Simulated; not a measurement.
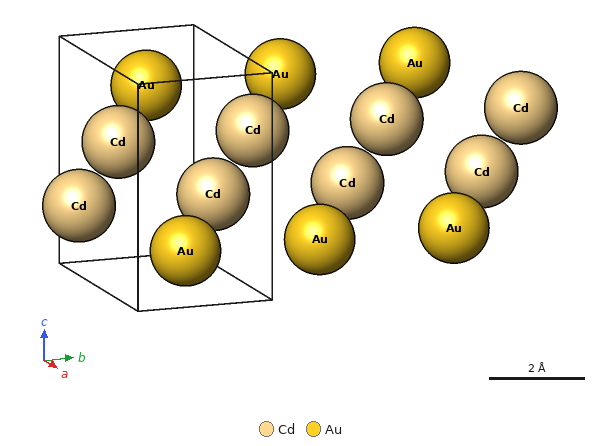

Figure 1. The starting structure (spheres-only view of the cell of the calculation, repeated 1 × 3 × 1, seen slightly off an axis). An atom can appear more than once, as a periodic image.

CdAu: geometry relaxation (part 1 of 2)

The run: geometry relaxation of CdAu (Pmma, 4 atoms in the cell). Method and program: DFT PBEsol, scalar-relativistic, plane waves, PAW, no spin polarisation.

The structure derives from an entry of the Crystallography Open Database. It belongs to a series of runs on one base structure; here: relaxed at 3 GPa.

### Log
```
Engine: dft, aarch64-unknown-linux-gnu
Pseudopotentials: kind: paw
Pseudopotential: Cd, paw, valence charge 20, recommended cutoff 420 eV (normal), Cd.paw
Pseudopotential: Au, paw, valence charge 19, recommended cutoff 420 eV (normal), Au.paw
Functional definition: PBEsol
  exchange = pbesol_x
  correlation = pbesol_c
Crystal: 4 atoms, lattice volume = 70.653 Å³
Basis set: ecut = 420 eV, 1373 PW (Γ), exchange–correlation on 64×48×72 points (8 copies of the dense FFT grid, shifted against one another)
Bands: 47, of which v1, the nominal top of the filled ones, is band 39 counted from 1 (38 counted from 0)
Symmetry: 8 space group operations
Space group: Pmma (ITA 51), of the structure as read, at distance tolerance 4.1e-5 Å
k-points: 288 of 1400
Non-local potential: Cd, projectors of the file, l = 0: 3, l = 1: 2, l = 2: 2, l = 3: 1
Non-local potential: Au, projectors of the file, l = 0: 3, l = 1: 2, l = 2: 2, l = 3: 1
PAW form: soft (Blöchl's): semilocal exchange-correlation on the pseudo side does not see the compensation charge
PAW frozen core: Cd, regenerated for the run's functional, and the local potential with it (the file was generated under x = pbe(κ = 0.804, μ = 0.2195149727645171), c = pbe(β = 0.06672455060314922))
PAW frozen core: Au, regenerated for the run's functional, and the local potential with it (the file was generated under x = pbe(κ = 0.804, μ = 0.2195149727645171), c = pbe(β = 0.06672455060314922))
PAW one-centre angular grid: Cd, 590 points (default); XC on 64 Gauss nodes
PAW one-centre angular grid: Au, 590 points (default); XC on 64 Gauss nodes
Initial density: superposition of atomic densities (neutral atoms: chi_scale 0, normalization atom), corrected by the library's trained network
Initial wavefunctions: pseudopotential atomic-orbital guess
Functional: x = pbesol(κ = 0.804, μ = 0.12345679012345678), c = pbesol(β = 0.046)
SCF iter   1: F=—  HF=-42383.070764 eV  |F-HF|=—  |Δ(HF+E_count)|=         —  Δρ=5.63e-3  dr2=1.80e-2  ethr=1.77e-3  ⟨swp⟩=6.0  Hψ=45159  notcnv=0  defer=219
preconditioner: auto → Kerker (q_TF=auto, 2.774 Å⁻¹)  [metal: Δε(μ)=0.020 eV  Ē_g=12.483 eV  σ=0.100 eV  W_gap=0.11  n_scr=22 (ndim 8)  ℏωp=30.0 eV  f_vac=0.000  D(μ)=1.00/eV (n_scr^D=4)]
SCF iter   2: F=—  HF=-42383.067467 eV  |F-HF|=—  |Δ(HF+E_count)|=   3.30e-3  Δρ=2.17e-3  dr2=2.53e-3  ethr=2.30e-5  ⟨swp⟩=2.2  Hψ=21844  notcnv=0  defer=256
SCF iter   3: F=—  HF=-42383.066828 eV  |F-HF|=—  |Δ(HF+E_count)|=   6.39e-4  Δρ=6.10e-4  dr2=1.39e-4  ethr=3.24e-6  ⟨swp⟩=2.0  Hψ=18736  notcnv=0  defer=256
SCF iter   4: F=—  HF=-42383.066827 eV  |F-HF|=—  |Δ(HF+E_count)|=   8.03e-7  Δρ=1.04e-4  dr2=6.39e-6  ethr=1.79e-7  ⟨swp⟩=2.1  Hψ=23290  notcnv=0  defer=256
SCF iter   5: F=—  HF=-42383.066820 eV  |F-HF|=—  |Δ(HF+E_count)|=   7.20e-6  Δρ=3.32e-5  dr2=7.46e-7  ethr=8.19e-9  ⟨swp⟩=2.1  Hψ=18288  notcnv=0  defer=256
SCF iter   6: F=-42383.066820 eV  HF=-42383.066820 eV  |F-HF|=4.41e-8  |Δ(HF+E_count)|=   1.43e-7  Δρ=9.73e-6  dr2=6.84e-8  ethr=1.28e-10  ⟨swp⟩=12.6  Hψ=90318  notcnv=0
SCF 1 converged in 6 iterations: F = -42383.066820 eV  dr2 = 6.84e-8
  greatest PAW one-centre occupation: 1.001 electrons in one spin orbital (limit 2), on the Au atom at site 3 (counted from 0), in its partial waves of l = 0
relax step   1: F+E_penalty+E_count = -42383.06681974 eV  Δ(F+E_penalty+E_count) = +0.000e0 eV  max|allowed force component| = 3.196e-2 eV/Å  Δτ_max = 0.0000 Å  P = +3.652 GPa  Ω = 70.653 Å³  (6 SCF iters, dr2 threshold 1.00e-7 eV, accepted)
Crystal: 4 atoms, lattice volume = 71.633 Å³
Basis set: ecut = 420 eV, 1393 PW (Γ), exchange–correlation on 64×48×72 points (8 copies of the dense FFT grid, shifted against one another)
Initial density: handed on by an earlier stage of this run
Initial wavefunctions: those handed on with the density
iter 1 solved again at ethr=4.22e-6 eV; its pass at ethr=3.10e-3 eV (dr2=3.29e-3 eV) is discarded
SCF iter   1: F=—  HF=-42383.084157 eV  |F-HF|=—  |Δ(HF+E_count)|=         —  Δρ=1.77e-3  dr2=3.65e-3  ethr=4.22e-6  ⟨swp⟩=2.0  Hψ=60878  notcnv=0
preconditioner: auto → Kerker (q_TF=auto, 2.767 Å⁻¹)  [metal: Δε(μ)=0.014 eV  Ē_g=12.413 eV  σ=0.100 eV  W_gap=0.08  n_scr=30 (ndim 8)  ℏωp=29.8 eV  f_vac=0.000  D(μ)=1.02/eV (n_scr^D=4)]
SCF iter   2: F=—  HF=-42383.083323 eV  |F-HF|=—  |Δ(HF+E_count)|=   8.34e-4  Δρ=8.46e-4  dr2=7.99e-4  ethr=4.22e-6  ⟨swp⟩=2.0  Hψ=14947  notcnv=0
SCF iter   3: F=—  HF=-42383.083088 eV  |F-HF|=—  |Δ(HF+E_count)|=   2.35e-4  Δρ=2.66e-4  dr2=6.36e-5  ethr=1.02e-6  ⟨swp⟩=2.0  Hψ=16688  notcnv=0
SCF iter   4: F=—  HF=-42383.083061 eV  |F-HF|=—  |Δ(HF+E_count)|=   2.70e-5  Δρ=6.92e-5  dr2=3.50e-6  ethr=8.16e-8  ⟨swp⟩=2.0  Hψ=24682  notcnv=0
SCF iter   5: F=—  HF=-42383.083060 eV  |F-HF|=—  |Δ(HF+E_count)|=   9.49e-7  Δρ=2.35e-5  dr2=5.67e-7  ethr=5.13e-10  ⟨swp⟩=10.0  Hψ=93280  notcnv=0
SCF iter   6: F=-42383.083060 eV  HF=-42383.083060 eV  |F-HF|=2.89e-8  |Δ(HF+E_count)|=   1.44e-7  Δρ=7.28e-6  dr2=4.44e-8  ethr=5.13e-10  ⟨swp⟩=8.5  Hψ=83387  notcnv=0
SCF 2 converged in 6 iterations: F = -42383.083060 eV  dr2 = 4.44e-8
relax step   2: F+E_penalty+E_count = -42383.08305974 eV  Δ(F+E_penalty+E_count) = -1.624e-2 eV  max|allowed force component| = 3.166e-2 eV/Å  Δτ_max = 0.0074 Å  P = +1.762 GPa  Ω = 71.633 Å³  energy of the carried Pulay correction = -3.160e-4 eV  (6 SCF iters, dr2 threshold 4.00e-7 eV, rejected (line search))
Crystal: 4 atoms, lattice volume = 70.989 Å³
Basis set: ecut = 420 eV, 1381 PW (Γ), exchange–correlation on 64×48×72 points (8 copies of the dense FFT grid, shifted against one another)
iter 1 solved again at ethr=2.26e-6 eV; its pass at ethr=3.10e-3 eV (dr2=1.76e-3 eV) is discarded
SCF iter   1: F=—  HF=-42383.074484 eV  |F-HF|=—  |Δ(HF+E_count)|=         —  Δρ=1.18e-3  dr2=1.97e-3  ethr=2.26e-6  ⟨swp⟩=2.2  Hψ=56817  notcnv=0
preconditioner: auto → Kerker (q_TF=auto, 2.771 Å⁻¹)  [metal: Δε(μ)=0.002 eV  Ē_g=12.479 eV  σ=0.100 eV  W_gap=0.01  n_scr=22 (ndim 8)  ℏωp=29.9 eV  f_vac=0.000  D(μ)=0.99/eV (n_scr^D=4)]
SCF iter   2: F=—  HF=-42383.074090 eV  |F-HF|=—  |Δ(HF+E_count)|=   3.93e-4  Δρ=5.65e-4  dr2=4.89e-4  ethr=2.26e-6  ⟨swp⟩=1.7  Hψ=14250  notcnv=0
SCF iter   3: F=—  HF=-42383.073963 eV  |F-HF|=—  |Δ(HF+E_count)|=   1.28e-4  Δρ=1.78e-4  dr2=5.13e-5  ethr=6.27e-7  ⟨swp⟩=2.0  Hψ=16215  notcnv=0
SCF iter   4: F=—  HF=-42383.073941 eV  |F-HF|=—  |Δ(HF+E_count)|=   2.19e-5  Δρ=5.69e-5  dr2=2.89e-6  ethr=6.58e-8  ⟨swp⟩=2.0  Hψ=16731  notcnv=0
SCF iter   5: F=—  HF=-42383.073934 eV  |F-HF|=—  |Δ(HF+E_count)|=   7.22e-6  Δρ=2.16e-5  dr2=4.77e-7  ethr=3.71e-9  ⟨swp⟩=2.0  Hψ=20071  notcnv=0
SCF iter   6: F=—  HF=-42383.073933 eV  |F-HF|=—  |Δ(HF+E_count)|=   1.09e-7  Δρ=7.47e-6  dr2=4.59e-8  ethr=6.11e-10  ⟨swp⟩=2.1  Hψ=21116  notcnv=0
SCF iter   7: F=—  HF=-42383.073933 eV  |F-HF|=—  |Δ(HF+E_count)|=   9.59e-9  Δρ=2.16e-6  dr2=5.05e-9  ethr=5.89e-11  ⟨swp⟩=3.0  Hψ=24968  notcnv=0
SCF iter   8: F=—  HF=-42383.073933 eV  |F-HF|=—  |Δ(HF+E_count)|=   1.11e-9  Δρ=4.20e-7  dr2=1.84e-10  ethr=6.48e-12  ⟨swp⟩=2.0  Hψ=16910  notcnv=0
SCF iter   9: F=-42383.073933 eV  HF=-42383.073933 eV  |F-HF|=7.28e-12  |Δ(HF+E_count)|=  2.91e-11  Δρ=9.65e-8  dr2=6.45e-12  ethr=1.00e-12  ⟨swp⟩=5.3  Hψ=55311  notcnv=0
SCF 3 converged in 9 iterations: F = -42383.073933 eV  dr2 = 6.45e-12
relax step   3: F+E_penalty+E_count = -42383.07393339 eV  Δ(F+E_penalty+E_count) = -7.114e-3 eV  max|allowed force component| = 3.464e-3 eV/Å  Δτ_max = 0.0062 Å  P = +2.967 GPa  Ω = 70.989 Å³  energy of the carried Pulay correction = -1.088e-4 eV  (9 SCF iters, accepted)
Crystal: 4 atoms, lattice volume = 70.985 Å³
iter 1 solved again at ethr=3.76e-7 eV; its pass at ethr=3.10e-3 eV (dr2=2.93e-4 eV) is discarded
SCF iter   1: F=—  HF=-42383.074018 eV  |F-HF|=—  |Δ(HF+E_count)|=         —  Δρ=4.66e-4  dr2=2.99e-4  ethr=3.76e-7  ⟨swp⟩=2.1  Hψ=54575  notcnv=0
preconditioner: auto → Kerker (q_TF=auto, 2.771 Å⁻¹)  [metal: Δε(μ)=0.020 eV  Ē_g=12.482 eV  σ=0.100 eV  W_gap=0.11  n_scr=22 (ndim 8)  ℏωp=29.9 eV  f_vac=0.000  D(μ)=0.98/eV (n_scr^D=4)]
SCF iter   2: F=—  HF=-42383.073973 eV  |F-HF|=—  |Δ(HF+E_count)|=   4.50e-5  Δρ=2.56e-4  dr2=1.05e-4  ethr=3.76e-7  ⟨swp⟩=1.0  Hψ=13536  notcnv=0
SCF iter   3: F=—  HF=-42383.073944 eV  |F-HF|=—  |Δ(HF+E_count)|=   2.88e-5  Δρ=3.73e-5  dr2=2.93e-6  ethr=1.34e-7  ⟨swp⟩=2.0  Hψ=17296  notcnv=0
SCF iter   4: F=—  HF=-42383.073922 eV  |F-HF|=—  |Δ(HF+E_count)|=   2.17e-5  Δρ=1.51e-5  dr2=2.52e-7  ethr=3.75e-9  ⟨swp⟩=2.0  Hψ=16777  notcnv=0
SCF iter   5: F=—  HF=-42383.073922 eV  |F-HF|=—  |Δ(HF+E_count)|=   6.45e-8  Δρ=5.73e-6  dr2=4.09e-8  ethr=4.23e-11  ⟨swp⟩=8.5  Hψ=78017  notcnv=0
SCF iter   6: F=-42383.073922 eV  HF=-42383.073922 eV  |F-HF|=4.15e-10  |Δ(HF+E_count)|=   8.43e-9  Δρ=1.84e-6  dr2=1.77e-9  ethr=4.23e-11  ⟨swp⟩=7.1  Hψ=68657  notcnv=0
SCF 4 converged in 6 iterations: F = -42383.073922 eV  dr2 = 1.77e-9
relax step   4: F+E_penalty+E_count = -42383.07392197 eV  Δ(F+E_penalty+E_count) = +1.142e-5 eV  max|allowed force component| = 2.603e-3 eV/Å  Δτ_max = 0.0023 Å  P = +2.964 GPa  Ω = 70.985 Å³  energy of the carried Pulay correction = -1.074e-4 eV  (6 SCF iters, dr2 threshold 3.30e-8 eV, accepted)
Crystal: 4 atoms, lattice volume = 70.955 Å³
Basis set: ecut = 420 eV, 1377 PW (Γ), exchange–correlation on 64×48×72 points (8 copies of the dense FFT grid, shifted against one another)
iter 1 solved again at ethr=1.04e-6 eV; its pass at ethr=3.10e-3 eV (dr2=8.11e-4 eV) is discarded
SCF iter   1: F=—  HF=-42383.073633 eV  |F-HF|=—  |Δ(HF+E_count)|=         —  Δρ=7.44e-4  dr2=7.68e-4  ethr=1.04e-6  ⟨swp⟩=2.0  Hψ=56198  notcnv=0
preconditioner: auto → Kerker (q_TF=auto, 2.772 Å⁻¹)  [metal: Δε(μ)=0.015 eV  Ē_g=12.483 eV  σ=0.100 eV  W_gap=0.09  n_scr=22 (ndim 8)  ℏωp=29.9 eV  f_vac=0.000  D(μ)=0.98/eV (n_scr^D=4)]
SCF iter   2: F=—  HF=-42383.073505 eV  |F-HF|=—  |Δ(HF+E_count)|=   1.28e-4  Δρ=4.11e-4  dr2=2.72e-4  ethr=9.84e-7  ⟨swp⟩=1.0  Hψ=13536  notcnv=0
SCF iter   3: F=—  HF=-42383.073431 eV  |F-HF|=—  |Δ(HF+E_count)|=   7.41e-5  Δρ=6.25e-5  dr2=8.13e-6  ethr=3.49e-7  ⟨swp⟩=2.0  Hψ=17050  notcnv=0
SCF iter   4: F=—  HF=-42383.073418 eV  |F-HF|=—  |Δ(HF+E_count)|=   1.26e-5  Δρ=2.85e-5  dr2=8.60e-7  ethr=1.04e-8  ⟨swp⟩=2.0  Hψ=16707  notcnv=0
SCF iter   5: F=—  HF=-42383.073418 eV  |F-HF|=—  |Δ(HF+E_count)|=   2.21e-7  Δρ=1.08e-5  dr2=1.47e-7  ethr=1.10e-9  ⟨swp⟩=2.7  Hψ=24196  notcnv=0
SCF iter   6: F=-42383.073418 eV  HF=-42383.073418 eV  |F-HF|=2.27e-9  |Δ(HF+E_count)|=   3.36e-8  Δρ=3.10e-6  dr2=5.47e-9  ethr=2.76e-11  ⟨swp⟩=5.7  Hψ=76185  notcnv=0
the search or the solves at the SCF's close seem to have found levels that the self-consistency loop had missed (the run counts 1). By its estimate they hold under 1e-12 electrons; where the run keeps them, the occupations were computed again with them
SCF 5 converged in 6 iterations: F = -42383.073418 eV  dr2 = 5.47e-9
relax step   5: F+E_penalty+E_count = -42383.07341803 eV  Δ(F+E_penalty+E_count) = +5.039e-4 eV  max|allowed force component| = 5.518e-3 eV/Å  Δτ_max = 0.0034 Å  P = +3.008 GPa  Ω = 70.955 Å³  energy of the carried Pulay correction = -9.785e-5 eV  (6 SCF iters, dr2 threshold 2.15e-8 eV, accepted)
Initial wavefunctions: pseudopotential atomic-orbital guess (no wavefunctions were taken with the density)
iter 1 solved again at ethr=2.48e-9 eV; its pass at ethr=3.10e-3 eV (dr2=1.93e-6 eV) is discarded
SCF iter   1: F=—  HF=-42383.073518 eV  |F-HF|=—  |Δ(HF+E_count)|=         —  Δρ=1.16e-4  dr2=2.29e-7  ethr=2.48e-9  ⟨swp⟩=4.4  Hψ=88401  notcnv=0
preconditioner: auto → Kerker (q_TF=auto, 2.772 Å⁻¹)  [metal: Δε(μ)=0.015 eV  Ē_g=12.484 eV  σ=0.100 eV  W_gap=0.09  n_scr=22 (ndim 8)  ℏωp=29.9 eV  f_vac=0.000  D(μ)=0.98/eV (n_scr^D=4)]
SCF iter   2: F=—  HF=-42383.073515 eV  |F-HF|=—  |Δ(HF+E_count)|=   2.30e-6  Δρ=5.90e-5  dr2=5.91e-8  ethr=2.93e-10  ⟨swp⟩=1.0  Hψ=13536  notcnv=0
SCF iter   3: F=—  HF=-42383.073517 eV  |F-HF|=—  |Δ(HF+E_count)|=   1.68e-6  Δρ=1.91e-6  dr2=5.60e-10  ethr=7.58e-11  ⟨swp⟩=1.0  Hψ=13536  notcnv=0
SCF iter   4: F=—  HF=-42383.073517 eV  |F-HF|=—  |Δ(HF+E_count)|=   1.24e-9  Δρ=4.30e-7  dr2=1.85e-10  ethr=1.00e-12  ⟨swp⟩=7.5  Hψ=63028  notcnv=0
SCF iter   5: F=-42383.073517 eV  HF=-42383.073517 eV  |F-HF|=1.46e-11  |Δ(HF+E_count)|=  2.18e-11  Δρ=1.03e-7  dr2=1.40e-11  ethr=1.00e-12  ⟨swp⟩=5.2  Hψ=55170  notcnv=0
SCF 6 converged in 5 iterations: F = -42383.073517 eV  dr2 = 1.40e-11
relax step   6: F+E_penalty+E_count = -42383.07351707 eV  Δ(F+E_penalty+E_count) = -9.904e-5 eV  max|allowed force component| = 5.503e-3 eV/Å  Δτ_max = 0.0000 Å  P = +3.007 GPa  Ω = 70.955 Å³  stress off target by 5.82e-2 GPa  SCF on the basis re-selected at this cell (its energy is not comparable with the rows above)  (5 SCF iters)
```

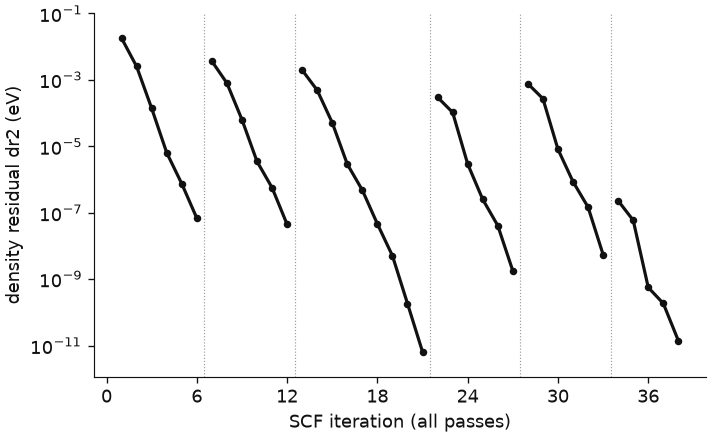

Figure 2. Convergence of the self-consistent field: density residual dr2 against the SCF iteration. The dotted lines part the SCF passes of the relaxation: geometry steps, rejected trials and re-solves on a re-selected basis. The 6 passes take 5 to 9 iterations each, 38 in all.

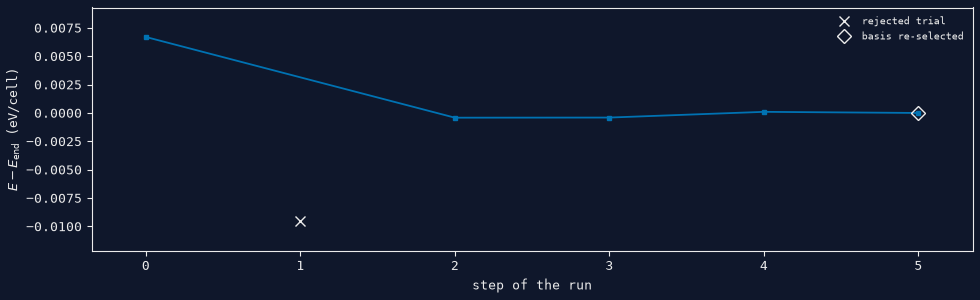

Figure 3. Progress of the relaxation, step by step (the first geometry is step 0 here and step 1 in the log).

The run behind this (4 atoms in its input) took 4.3 min on one thread of Arm Neoverse V2, with a peak memory of 0.85 GiB. Launch command: `dft run input.yaml --threads 1 --pin off --max-ram 2560MiB --backend cpu --events-out ev --progress --plain --runs-dir out`. The host was shared with other jobs. The program was a development build.
